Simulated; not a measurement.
CdS: single-point calculation

The run: single-point calculation of CdS (F-43m, 2 atoms in the cell). Method and program: DFT, PBEsol, plane waves, PAW, no spin polarisation.

The structure derives from an entry of the Crystallography Open Database. The geometry comes from this level: r2SCAN. It belongs to a series of runs on one base structure; here: basis.ecutrho_ratio = 8.

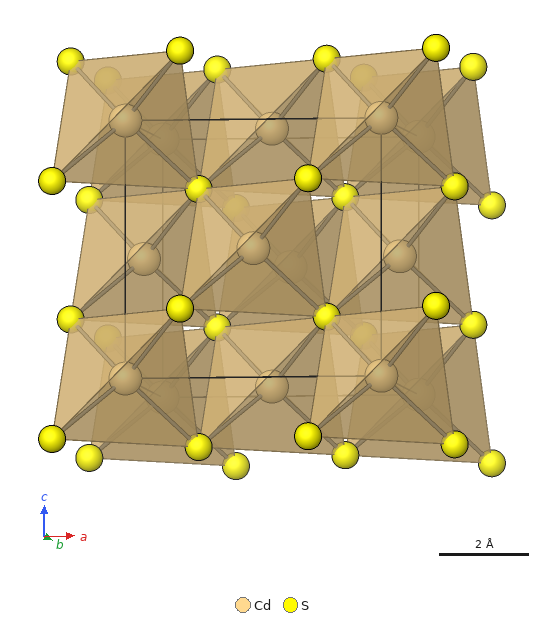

*The structure as given in the input (polyhedral view of the cell 4 times as large as that of the calculation, set on its symmetry axes, seen at an oblique angle; polyhedra are completed across the faces of the cell). An atom can appear more than once, as a periodic image.*

## The input
```yaml
crystal:
  lattice:
    - [0.0, 2.9392138883, 2.9392138883]
    - [2.9392138883, 0.0, 2.9392138883]
    - [2.9392138883, 2.9392138883, 0.0]
  atoms:
    - { symbol: Cd, position: [0.0, 0.0, 0.0] }
    - { symbol: S, position: [0.25, 0.25, 0.25] }
kpoints:
  mp_grid: { grid: [6, 6, 6] }
hamiltonian:
  xc: pbesol
scf:
  occupations: { method: fixed }
  n_extra_bands: 4
  max_iter: 67
output:
  forces: true
  stress: true
  eigenvalues: true
basis:
  ecutrho_ratio: 8
```

Run on 4 threads of Arm Neoverse V1, 112 GiB of memory available, shared host.

Run as:
```bash
dft run input.yaml --threads 4 --pin off --max-ram 3686MiB --backend cpu --events-out ev --progress --plain --runs-dir out
```

## What the program printed
```
scf.n_extra_bands = 4 over 13 filled bands (N_el = 26.0): the run solves 17 bands
Engine: dft, aarch64-unknown-linux-gnu
Pseudopotentials: kind: paw
Pseudopotential: Cd, paw, valence charge 20, recommended cutoff 420 eV (normal), Cd.paw
Pseudopotential: S, paw, valence charge 6, recommended cutoff 420 eV (normal), S.paw
Functional definition: PBEsol
  exchange = pbesol_x
  correlation = pbesol_c
Crystal: 2 atoms, lattice volume = 50.784 Å³
Basis set: ecut = 420 eV, 965 PW (Γ), exchange–correlation on 80×80×80 points (8 copies of the dense FFT grid, shifted against one another)
Bands: 17, of which v1, the nominal top of the filled ones, is band 13 counted from 1 (12 counted from 0)
Symmetry: 24 space group operations
Space group: F-43m (ITA 216), of the structure as read, at distance tolerance 3.7e-5 Å
k-points: 16 of 216 (time reversal used)
Non-local potential: Cd, projectors of the file, l = 0: 3, l = 1: 2, l = 2: 2, l = 3: 1
Non-local potential: S, projectors of the file, l = 0: 2, l = 1: 2, l = 2: 2
PAW form: soft (Blöchl's): semilocal exchange-correlation on the pseudo side does not see the compensation charge
PAW frozen core: Cd, regenerated for the run's functional, and the local potential with it (the file was generated under x = pbe(κ = 0.804, μ = 0.2195149727645171), c = pbe(β = 0.06672455060314922))
PAW frozen core: S, regenerated for the run's functional, and the local potential with it (the file was generated under x = pbe(κ = 0.804, μ = 0.2195149727645171), c = pbe(β = 0.06672455060314922))
PAW one-centre angular grid: Cd, 590 points (default); XC on 64 Gauss nodes
PAW one-centre angular grid: S, 110 points (default); XC on 64 Gauss nodes
Initial density: superposition of atomic densities (neutral atoms: chi_scale 0, normalization atom), corrected by the library's trained network
Initial wavefunctions: pseudopotential atomic-orbital guess
Functional: x = pbesol(κ = 0.804, μ = 0.12345679012345678), c = pbesol(β = 0.046)
SCF iter   1: F=—  HF=-9070.218860 eV  |F-HF|=—  |Δ(HF+E_count)|=         —  Δρ=5.20e-3  dr2=1.88e-2  ethr=1.77e-3  ⟨swp⟩=4.8  Hψ=1165  notcnv=0  defer=29
preconditioner: auto → none  [insulator: Δε(μ)=0.885 eV  Ē_g=12.127 eV  n_scr=14 (ndim 8)  ℏωp=22.1 eV  f_vac=0.139  ε∞_Penn≈4.3]
SCF iter   2: F=—  HF=-9070.213501 eV  |F-HF|=—  |Δ(HF+E_count)|=   5.36e-3  Δρ=1.08e-3  dr2=3.66e-4  ethr=7.22e-5  ⟨swp⟩=2.6  Hψ=579  notcnv=0  defer=29
SCF iter   3: F=—  HF=-9070.213463 eV  |F-HF|=—  |Δ(HF+E_count)|=   3.78e-5  Δρ=4.90e-4  dr2=6.32e-5  ethr=1.41e-6  ⟨swp⟩=2.0  Hψ=451  notcnv=0  defer=29
SCF iter   4: F=—  HF=-9070.213454 eV  |F-HF|=—  |Δ(HF+E_count)|=   9.80e-6  Δρ=2.30e-4  dr2=2.25e-5  ethr=2.43e-7  ⟨swp⟩=2.1  Hψ=400  notcnv=0  defer=1
SCF iter   5: F=—  HF=-9070.213450 eV  |F-HF|=—  |Δ(HF+E_count)|=   3.75e-6  Δρ=1.85e-5  dr2=1.29e-7  ethr=8.66e-8  ⟨swp⟩=2.2  Hψ=430  notcnv=0  defer=1
SCF iter   6: F=-9070.213450 eV  HF=-9070.213450 eV  |F-HF|=8.07e-9  |Δ(HF+E_count)|=   1.35e-7  Δρ=4.85e-6  dr2=6.88e-9  ethr=3.85e-10  ⟨swp⟩=6.2  Hψ=1295  notcnv=0
SCF 1 converged in 6 iterations: F = -9070.213450 eV  dr2 = 6.88e-9
  greatest PAW one-centre occupation: 1.000 electrons in one spin orbital (limit 2), on the Cd atom at site 0 (counted from 0), in its partial waves of l = 0
```

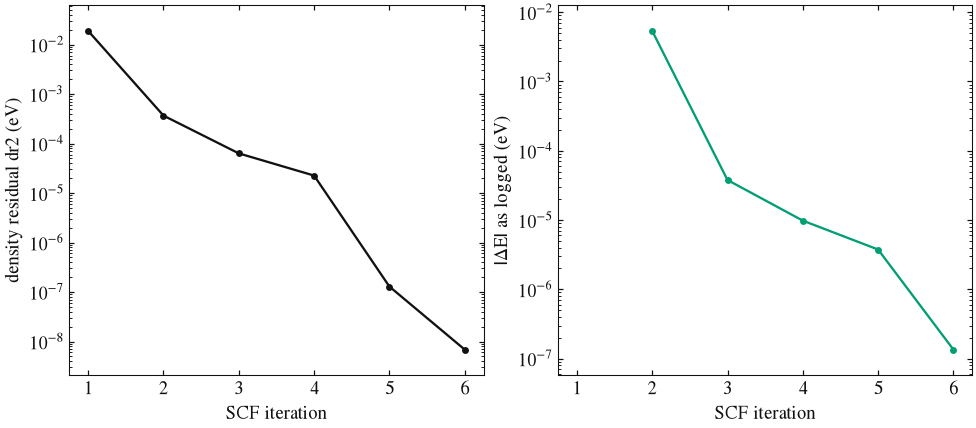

*Convergence of the self-consistent field: density residual dr2 and size of the energy change against the SCF iteration.*

The residual falls at every step.

```
SCF converged after 6 iterations
Free energy (F): -9070.213450 eV
Harris-Foulkes:  -9070.213450 eV  (|F-HF|=8.07e-9)
Internal energy: -9070.213450 eV  (E = F + TS)
E sigma→0 (E₀):  -9070.213450 eV
Fermi energy:    6.481569 eV
--- Per-component energies (eV) ---
  E_band       = -515.808797
  E_kinetic    = 610.649309
  E_local      = -4047.450486  (includes V_loc(G=0)·N_el)
  E_nonlocal   = 65.453488
  E_hartree    = 1854.009764
  E_xc         = -270.897382
  E_vxc        = -307.504203  (∫ρ·V_xc dr)
  E_paw        = -4598.304521  (= ΣΔE_a)
  E_vpaw       = -544.981318  (= ΣTr[D̂ρ^β])
  E_aug_tail   = 0.000001  (compensation charges beyond the density's cutoff)
  E_ewald      = -2684.077532
  E_core_change = 0.403909  (= ΣΔE_core)
  E_smearing   = -0.000000  (= −TS)
  E_closure    = 0.000000  (closes the sum)
  Σ components = -9070.213450   (vs F -9070.213450, Δ=0.00e0)
--- Forces (eV/Å), atoms counted from 1 ---
  atom   1  Cd     0.00000000    -0.00000000     0.00000000
  atom   2  S     -0.00000000     0.00000000    -0.00000000
  max |Σ_I F_I| component: 9.25e-17 eV/Å
--- Stress (GPa, compression-positive) ---
       -1.590680      -0.000000      -0.000000
        0.000000      -1.590680       0.000000
       -0.000000       0.000000      -1.590680
  P = ⅓ Tr σ = -1.5907 GPa (-15.907 kbar)
--- Band table (eV; the first three rows and the last of 16) ---
  k-point 0: bands = ["-94.6719", "-55.7736", "-55.7736", "-55.7736", "-5.7557", "-1.1613", "-1.1613", "-1.1613", "-0.7047", "-0.7047", "6.4816", "6.4816", "6.4816", "7.4358", "12.9055", "12.9055", "12.9055"]
  k-point 1: bands = ["-94.6719", "-55.7737", "-55.7736", "-55.7736", "-5.6517", "-1.1254", "-1.1254", "-1.0655", "-0.7055", "-0.7055", "4.9587", "6.2823", "6.2823", "8.6261", "12.5362", "13.2151", "13.2151"]
  k-point 2: bands = ["-94.6719", "-55.7740", "-55.7737", "-55.7737", "-5.4421", "-1.0668", "-1.0668", "-0.7109", "-0.6892", "-0.6892", "3.1105", "5.9200", "5.9200", "9.2938", "13.0103", "13.4410", "13.4410"]
  k-point 15: bands = ["-94.6719", "-55.7741", "-55.7739", "-55.7738", "-5.2098", "-0.9427", "-0.9031", "-0.7795", "-0.6649", "-0.1475", "2.6171", "4.3612", "4.4148", "11.0768", "11.4329", "14.4716", "14.6620"]
```

## Results in brief

```json
{"quantity": "outcome", "value": "converged"}
{"quantity": "space group (tolerance 0.01 Å)", "value": "F-43m (216)"}
{"quantity": "electrons treated", "value": "26"}
{"quantity": "free energy", "value": "−9070.2134 eV"}
{"quantity": "Fermi energy", "value": "6.482 eV"}
{"quantity": "gap on the k-point mesh", "value": "0.95 eV"}
{"quantity": "pressure", "value": "−1.59 GPa"}
{"quantity": "largest force (length of the vector)", "value": "under 0.001 eV/Å"}
{"quantity": "wall time", "value": "0.65 s (CPU time 1.9 s)"}
{"quantity": "peak memory", "value": "0.34 GiB"}
```

## Notes

Settings noted for this run: basis.ecutrho_ratio = 8.
